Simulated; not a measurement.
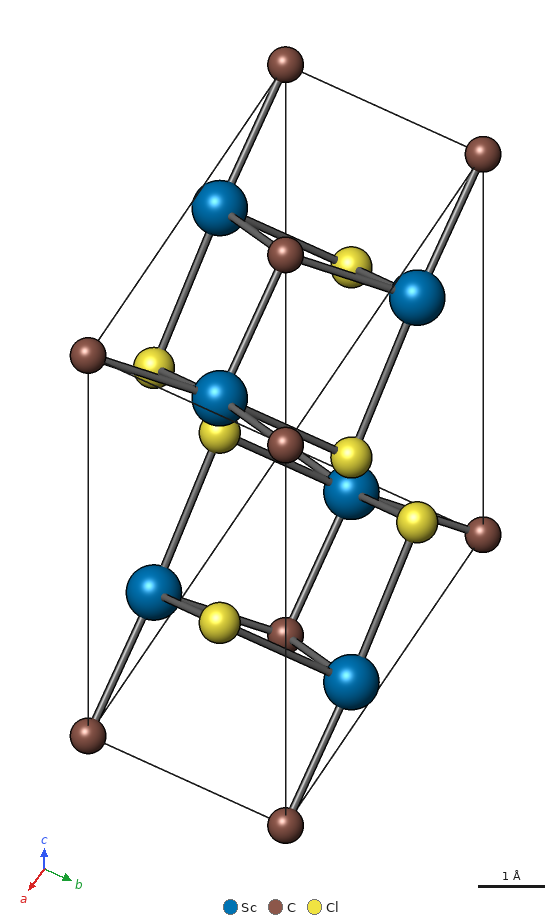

Structure drawing (ball-and-stick), viewed along [111]. The frame is the conventional unit cell; atoms at its boundary are shown with their periodic copies.

Unit-cell dimensions: a = 6.20 Å, b = 3.44 Å, c = 10.07 Å, α = 90.00°, β = 90.00°, γ = 90.00°.

The composition is Sc₂CCl₂.

Which of the Bravais lattices applies?

Answer. Base-centred monoclinic.

Describe the bonded network.

Answer. The contacts within bonding distance build Sc2CCl2 layers parallel to (001).

Its origin is a structure listed in the Materials Project. The cell was then strained or its atoms displaced on purpose. It was run through an electronic-structure code as a DFT input.

At this level of theory the cell isn't at rest (stretched, at -8 GPa), so its distances can differ from those at equilibrium, the more so the softer the solid.

Run time: the LDA single point behind this (5 atoms in its input) took 14 s on one thread (processor not recorded). The program was a development build.
